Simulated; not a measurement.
## Geometry relaxation of EuPdH$_{3}$ (part 2 of 2)

Continued. System: EuPdH$_{3}$ (Pm-3m, 5 atoms in the cell). Method: DFT PBE, scalar-relativistic, plane waves, PAW, spin-polarised; cutoff 420 eV, 8×8×8 k-mesh, Gaussian smearing of 0.05 eV, collinear spins. The structure derives from an entry of the Crystallography Open Database.

Geometry of the input (Å; fractional positions):
```
3.8127  0.0000  0.0000
0.0000  3.8127  0.0000
0.0000  0.0000  3.8127
Eu 0.5000  0.5000  0.5000
H  0.5000  0.0000  0.0000
H  0.0000  0.5000  0.0000
H  0.0000  0.0000  0.5000
Pd 0.0000  0.0000  0.0000
```

Output, continued
```
relax step   3: F+E_penalty+E_count = -15789.57120711 eV  Δ(F+E_penalty+E_count) = -1.107e-4 eV  max|allowed force component| = 2.303e-29 eV/Å  Δτ_max = 0.0000 Å  P = -0.004 GPa  Ω = 55.113 Å³  energy of the carried Pulay correction = +3.455e-4 eV  (6 SCF iters, dr2 threshold 5.00e-7 eV, accepted)
Initial wavefunctions: pseudopotential atomic-orbital guess (no wavefunctions were taken with the density)
iter 1 solved again at ethr=1.14e-7 eV; its pass at ethr=3.10e-3 eV (dr2=4.35e-5 eV) is discarded
SCF iter   1: F=—  HF=-15789.570896 eV  |F-HF|=—  |Δ(HF+E_count)|=         —  Δρ=1.33e-5 (↑1.28e-5 ↓1.33e-5)  dr2=1.21e-7  dr2_m=2.72e-8  M=6.794 μB ∫|m|=6.990 μB  β_m=0.30  ethr=1.14e-7  ⟨swp⟩=3.2  Hψ=13413  notcnv=0
preconditioner: auto → Kerker (q_TF=auto, 2.564 Å⁻¹)  [metal: Δε(μ)=0.019 eV  Ē_g=10.323 eV  σ=0.050 eV  W_gap=0.21  n_scr=18 (ndim 8)  ℏωp=26.5 eV  f_vac=0.000  D(μ)=2.80/eV (n_scr^D=26)]
spin=Collinear: Kerker preconditioning applied to the charge; magnetization (m = ρ↑ − ρ↓) channel mixes plain (no charge-response kernel on spin).
SCF iter   2: F=—  HF=-15789.570894 eV  |F-HF|=—  |Δ(HF+E_count)|=   1.47e-6  Δρ=2.42e-5 (↑2.42e-5 ↓8.22e-6)  dr2=2.11e-7  dr2_m=9.33e-8  M=6.794 μB ∫|m|=6.990 μB  β_m=0.30  ethr=3.17e-10  ⟨swp⟩=2.1  Hψ=3184  notcnv=0
SCF iter   3: F=—  HF=-15789.570894 eV  |F-HF|=—  |Δ(HF+E_count)|=   2.13e-8  Δρ=8.08e-6 (↑7.81e-6 ↓8.08e-6)  dr2=3.32e-8  dr2_m=1.22e-8  M=6.794 μB ∫|m|=6.990 μB  β_m=0.39  ethr=3.17e-10  ⟨swp⟩=1.5  Hψ=2197  notcnv=0
SCF iter   4: F=—  HF=-15789.570894 eV  |F-HF|=—  |Δ(HF+E_count)|=   5.64e-8  Δρ=2.28e-6 (↑2.28e-6 ↓1.87e-6)  dr2=5.54e-9  dr2_m=8.81e-10  M=6.794 μB ∫|m|=6.990 μB  β_m=0.50  ethr=8.74e-11  ⟨swp⟩=2.0  Hψ=2998  notcnv=0
SCF iter   5: F=—  HF=-15789.570894 eV  |F-HF|=—  |Δ(HF+E_count)|=   2.04e-9  Δρ=8.97e-7 (↑7.25e-7 ↓8.97e-7)  dr2=8.86e-10  dr2_m=1.54e-10  M=6.795 μB ∫|m|=6.990 μB  β_m=0.75  ethr=1.46e-11  ⟨swp⟩=2.4  Hψ=2766  notcnv=0
SCF iter   6: F=—  HF=-15789.570894 eV  |F-HF|=—  |Δ(HF+E_count)|=  8.48e-10  Δρ=2.60e-6 (↑2.60e-6 ↓5.11e-7)  dr2=3.50e-9  dr2_m=8.97e-10  M=6.795 μB ∫|m|=6.990 μB  β_m=0.75  ethr=2.33e-12  ⟨swp⟩=2.0  Hψ=3002  notcnv=0
SCF iter   7: F=—  HF=-15789.570894 eV  |F-HF|=—  |Δ(HF+E_count)|=  2.20e-10  Δρ=2.54e-7 (↑2.54e-7 ↓2.22e-7)  dr2=9.89e-11  dr2_m=5.85e-12  M=6.795 μB ∫|m|=6.990 μB  β_m=0.77  ethr=2.33e-12  ⟨swp⟩=2.2  Hψ=2767  notcnv=0
SCF iter   8: F=-15789.570894 eV  HF=-15789.570894 eV  |F-HF|=1.82e-12  |Δ(HF+E_count)|=  1.09e-11  Δρ=5.09e-8 (↑3.55e-8 ↓5.09e-8)  dr2=1.56e-12  dr2_m=5.34e-13  M=6.795 μB ∫|m|=6.990 μB  ethr=1.00e-12  ⟨swp⟩=6.0  Hψ=7975  notcnv=0
SCF 4 converged in 8 iterations: F = -15789.570894 eV  dr2 = 1.56e-12
relax step   4: F+E_penalty+E_count = -15789.57089425 eV  Δ(F+E_penalty+E_count) = +3.129e-4 eV  max|allowed force component| = 1.003e-29 eV/Å  Δτ_max = 0.0000 Å  P = -0.007 GPa  Ω = 55.113 Å³  stress off target by 6.90e-3 GPa  SCF on the basis re-selected at this cell (its energy is not comparable with the rows above)  (8 SCF iters)
```

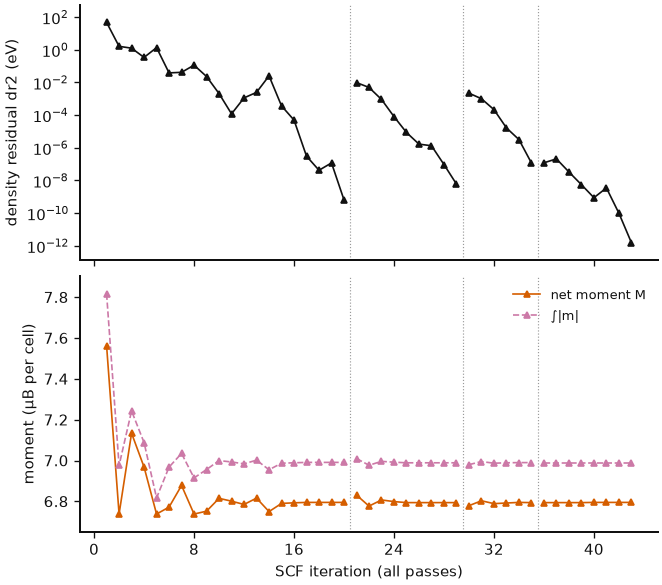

Convergence of the self-consistent field: density residual dr2 and magnetic moment against the SCF iteration. The dotted lines part the SCF passes of the relaxation: geometry steps, rejected trials and re-solves on a re-selected basis. The passes take 20, 9, 6 and 8 iterations. The net moment goes from 7.6 to 6.8 μB per cell.

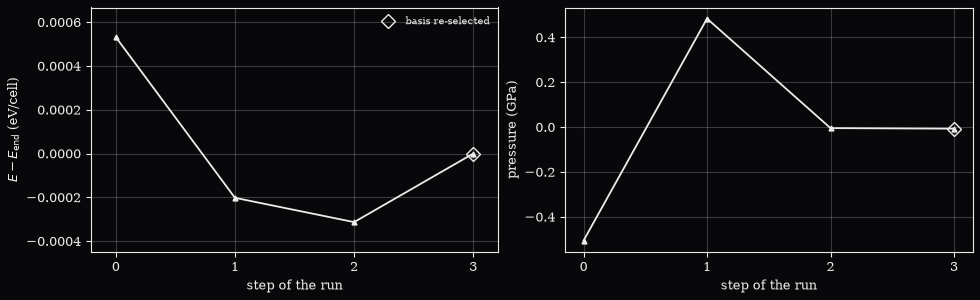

Progress of the relaxation, step by step (the first geometry is step 0 here and step 1 in the log). After 2 geometry steps the energy has fallen by 0.8 meV per cell of the calculation. All forces vanish by symmetry, so only the cell relaxes. Pressure: −0.51 GPa at the start and −0.01 GPa at the end. No atom moves by more than 0.005 Å relative to the cell. Cell: a = b = c 3.813 → 3.806 Å (−0.2 %). Volume −0.6 %. Distances before and after: Eu1–H2 2.696 → 2.691 Å. The space group stays Pm-3m (No. 221). A last SCF at the same geometry on a re-selected plane-wave basis shifts the energy by +0.3 meV per cell of the calculation. (Atoms are counted from 1 in the order of the input.)

```
basis re-selected at this cell: Δ(F+E_penalty+E_count) = +3.129e-4 eV, ΔP = -0.003 GPa vs the last step (what re-selecting the basis moved, of the pressure what is left beyond the Pulay correction that the steps carried, after the strain that the cell walked since its last selection, with what the two solves' SCF thresholds leave and, on support functions, any second-order correction that the steps lacked; it is no measure of the basis error at this ecutwfc). This SCF's stress stands 6.90e-3 GPa from its target on what of the cell is left free (relax.cell.stress_tol is 5.00e-2 GPa) and its largest allowed force component is 1.00e-29 eV/Å (relax.f_tol is 5.00e-3 eV/Å): within both
SCF converged after 8 iterations
Magnetization: 6.7945 μB (22.3973 up, 15.6027 down)
Absolute magnetization: 6.9900 μB (∫|ρ↑−ρ↓|, with the PAW one-centre terms)
Spin contamination: 0.0818 ħ² per cell (⟨S²⟩ above its minimum at these occupations)
Per-site moments (μB) at R_I (Å): [(6.64345206241657, 1.1100102430948453), (-0.015456783229343069, 0.7848957700788932), (-0.01545678322934311, 0.7848957700788932), (-0.01545678322934335, 0.7848957700788932), (-0.040392720770868897, 0.7848957700788932)]
Free energy (F): -15789.570894 eV
Harris-Foulkes:  -15789.570894 eV  (|F-HF|=1.82e-12)
Internal energy: -15789.567391 eV  (E = F + TS)
E sigma→0 (E₀):  -15789.569142 eV
Entropy (-TS):   -0.003504 eV (-0.701 meV/atom)
Fermi energy:    13.336583 eV
--- Per-component energies (eV) ---
  E_band       = -223.377010
  E_kinetic    = 908.247264
  E_local      = -4183.633595  (includes V_loc(G=0)·N_el)
  E_nonlocal   = 690.161294
  E_hartree    = 1682.756134
  E_xc         = -375.637436
  E_vxc        = -453.098688  (∫ρ·V_xc dr)
  E_paw        = -10137.644663  (= ΣΔE_a)
  E_vpaw       = -550.562426  (= ΣTr[D̂ρ^β])
  E_aug_tail   = -0.003040  (compensation charges beyond the density's cutoff)
  E_ewald      = -4373.813348
  E_smearing   = -0.003504  (= −TS)
  E_closure    = 0.000000  (closes the sum)
  Σ components = -15789.570894   (vs F -15789.570894, Δ=0.00e0)
--- Forces (eV/Å), atoms counted from 1 ---
  atom   1  Eu     0.00000000     0.00000000    -0.00000000
  atom   2  H      0.00000000    -0.00000000    -0.00000000
  atom   3  H     -0.00000000     0.00000000    -0.00000000
  atom   4  H      0.00000000    -0.00000000    -0.00000000
  atom   5  Pd    -0.00000000    -0.00000000    -0.00000000
  max |Σ_I F_I| component: 1.30e-29 eV/Å
--- Stress (GPa, compression-positive) ---
       -0.006896      -0.000000      -0.000000
       -0.000000      -0.006896      -0.000000
       -0.000000      -0.000000      -0.006896
  P = ⅓ Tr σ = -0.0069 GPa (-0.069 kbar)
--- Band table (eV; the first three rows and the last of 70) ---
  k-point 0 ↑: bands = ["-71.5405", "-37.2804", "-37.2804", "-37.2804", "-27.9851", "-6.6367", "-6.6367", "-6.6367", "4.4238", "6.6962", "6.6962", "10.3143", "10.3143", "10.3143", "13.0624", "13.0624", "13.0624", "13.0672", "13.0672", "13.0672", "13.1452", "14.2929", "14.2929", "18.2575", "18.2575", "18.2575", "18.2604", "18.2604"]
  k-point 1 ↑: bands = ["-71.5404", "-37.2814", "-37.2804", "-37.2804", "-27.9826", "-6.6946", "-6.6328", "-6.6328", "4.6289", "6.7389", "6.8131", "10.2846", "10.2846", "10.3240", "13.0247", "13.0709", "13.0767", "13.0767", "13.0800", "13.0800", "13.1541", "14.0304", "14.2376", "16.9435", "16.9435", "17.3366", "18.2141", "18.3481"]
  k-point 2 ↑: bands = ["-71.5404", "-37.2839", "-37.2803", "-37.2803", "-27.9767", "-6.8303", "-6.6234", "-6.6234", "5.1874", "6.8468", "7.1010", "10.2166", "10.2166", "10.3477", "12.6839", "13.0838", "13.1085", "13.1085", "13.1188", "13.1188", "13.1767", "13.2331", "14.0787", "15.8761", "15.8761", "17.3978", "17.6454", "18.1018"]
  k-point 34 ↓: bands = ["-71.5801", "-37.3275", "-37.3275", "-37.3275", "-24.8806", "-4.6667", "-4.6667", "-4.6667", "8.3105", "8.3105", "8.3105", "9.8800", "9.8800", "9.8800", "10.3969", "10.3969", "14.1061", "17.5935", "17.5935", "17.5935", "17.8380", "17.8380", "17.8380", "18.3514", "20.0693", "20.0693", "20.0693", "20.6308"]
--- Relaxed structure (3 steps of the walk, 3 accepted, 1 SCFs on fresh bases) ---
  F+E_penalty+E_count = -15789.57089425 eV   max|allowed force component| = 1.003e-29 eV/Å   (the final SCF, on the basis selected at the relaxed cell)
  cell:  # Å, volume = 55.1130 Å³
    - [3.8055552488673614, 1.3040150665121908e-34, -1.925929944387236e-34]
    - [-1.2638915260041235e-34, 3.8055552488673614, 0.0]
    - [-6.419766481290787e-35, 0.0, 3.8055552488673614]
  atoms:
    - { symbol: Eu, position: [0.49999999999999994, 0.49999999999999994, 0.49999999999999994] }
    - { symbol: H, position: [0.49999999999999994, 1.3812209639571485e-37, 1.2496761102781593e-37] }
    - { symbol: H, position: [-2.9202957524643448e-36, 0.49999999999999994, 1.5785382445786872e-37] }
    - { symbol: H, position: [-3.051840606172859e-36, -5.919518417554119e-38, 0.49999999999999994] }
    - { symbol: Pd, position: [-1.0786678004629005e-36, -5.524883856091925e-37, -6.643015112577052e-37] }
--- Löwdin populations: 5 sites ---
  site symbol       q [e]    m [muB]
     0     Eu     17.0448     6.9025
     1      H      1.1878    -0.0257
     2      H      1.1878    -0.0257
     3      H      1.1878    -0.0257
     4     Pd     17.2438    -0.0338
  spilling = 0.003898 (of n_electrons = 38.000000)
--- Occupation matrices: 1 shell (Löwdin-built; ε = 2.00e-2, provisional) ---
  Eu0 f_4F: site group Oh (m-3m)
  Eu0 f_4F up     Tr n = 6.8228  λ = 0.961 0.961 0.961 0.984 0.984 0.984 0.987  [3× z(x2-y2) 0.33 (T2u 1.00) T2u(1.00) | 4× z3 0.25 (T1u 0.75) T1u(0.75)]
  Eu0 f_4F dn     Tr n = 0.0346  λ = 0.003 0.003 0.003 0.003 0.007 0.007 0.007  [7× z3 0.14 (T1u 0.43) T1u(0.43)]
  Tr n, λ and their labels are of the run-group-symmetrised matrices; stabiliser: 48 of 96 elements of G0×{1,Θ} (closed), max defect 7.0e-15 at τ = 4.2e-3
```

Trajectory as extended XYZ (Å, eV, eV/Å), 4 frames, from step=1 to step=4
```
5
Lattice="3.8127 0.0000 0.0000 0.0000 3.8127 0.0000 0.0000 0.0000 3.8127" Properties=species:S:1:pos:R:3:forces:R:3 step=1 energy=-15789.57036 pressure_GPa=-0.51
Eu    1.9064    1.9064    1.9064    0.0000   0.0000   0.0000
H     1.9064    0.0000    0.0000    0.0000   0.0000   0.0000
H     0.0000    1.9064    0.0000    0.0000   0.0000   0.0000
H     0.0000    0.0000    1.9064    0.0000   0.0000   0.0000
Pd    0.0000    0.0000    0.0000    0.0000   0.0000   0.0000
5
Lattice="3.7988 0.0000 0.0000 0.0000 3.7988 0.0000 0.0000 0.0000 3.7988" Properties=species:S:1:pos:R:3:forces:R:3 step=2 energy=-15789.57110 pressure_GPa=0.48
Eu    1.8994    1.8994    1.8994    0.0000   0.0000   0.0000
H     1.8994    0.0000    0.0000    0.0000   0.0000   0.0000
H     0.0000    1.8994    0.0000    0.0000   0.0000   0.0000
H     0.0000    0.0000    1.8994    0.0000   0.0000   0.0000
Pd    0.0000    0.0000    0.0000    0.0000   0.0000   0.0000
5
Lattice="3.8056 0.0000 0.0000 0.0000 3.8056 0.0000 0.0000 0.0000 3.8056" Properties=species:S:1:pos:R:3:forces:R:3 step=3 energy=-15789.57121 pressure_GPa=-0.00
Eu    1.9028    1.9028    1.9028    0.0000   0.0000   0.0000
H     1.9028    0.0000    0.0000    0.0000   0.0000   0.0000
H     0.0000    1.9028    0.0000    0.0000   0.0000   0.0000
H     0.0000    0.0000    1.9028    0.0000   0.0000   0.0000
Pd    0.0000    0.0000    0.0000    0.0000   0.0000   0.0000
5
Lattice="3.8056 0.0000 0.0000 0.0000 3.8056 0.0000 0.0000 0.0000 3.8056" Properties=species:S:1:pos:R:3:forces:R:3 step=4 energy=-15789.57089 pressure_GPa=-0.01
Eu    1.9028    1.9028    1.9028    0.0000   0.0000   0.0000
H     1.9028    0.0000    0.0000    0.0000   0.0000   0.0000
H     0.0000    1.9028    0.0000    0.0000   0.0000   0.0000
H     0.0000    0.0000    1.9028    0.0000   0.0000   0.0000
Pd    0.0000    0.0000    0.0000    0.0000   0.0000   0.0000
```

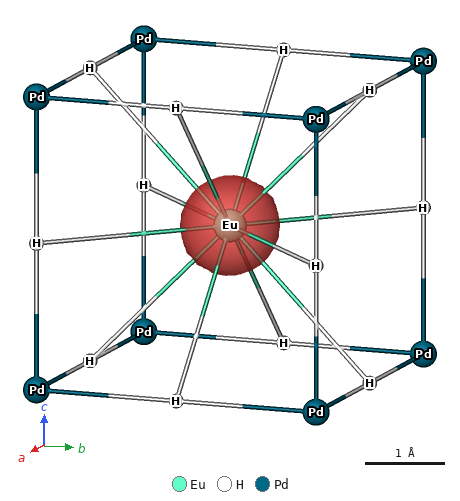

Isosurfaces of the spin density (up minus down) at +1.5 (red) and −1.5 e/Å³ (blue), seen slightly off an axis. Sticks mark near contacts. The outline is the cell set on symmetry axes. The cell of the calculation (5 atoms) carries 6.8 μB net. Only one sign reaches the isovalue. In a PAW calculation such maps are meaningful between the atoms, not at the nuclei.

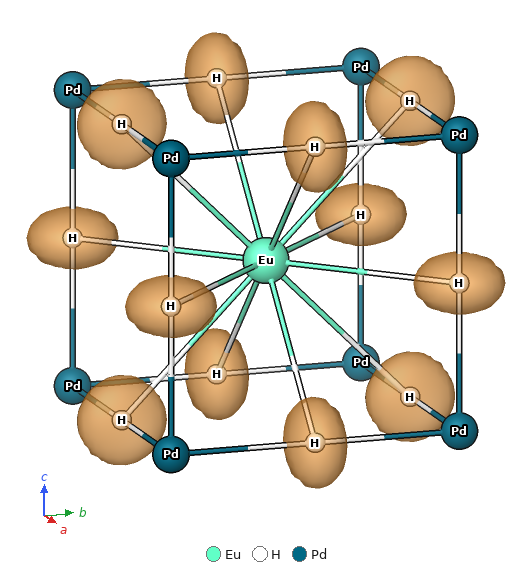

Isosurface of the ELF at 0.9 (orange), seen slightly off an axis. Core shells and regions of very low density are left out. Sticks mark near contacts. The outline is the cell set on symmetry axes. Values along the shortest contacts: Pd–H (1.90 Å): the ELF climbs to about 1 towards the hydrogen, as it does in any bond to H. Eu–H (2.69 Å): the ELF climbs to about 1 towards the hydrogen.

The PBE cell relaxation behind this (5 atoms in its input) took 4.1 s on 8 threads of Intel Xeon Platinum 8488C (Sapphire Rapids), with a peak memory of 0.55 GiB. Command: `dft run input.yaml --threads 8 --pin off --max-ram 14336MiB --backend cpu --events-out ev --progress --plain --runs-dir out`. The host was shared, and the program was a development build.
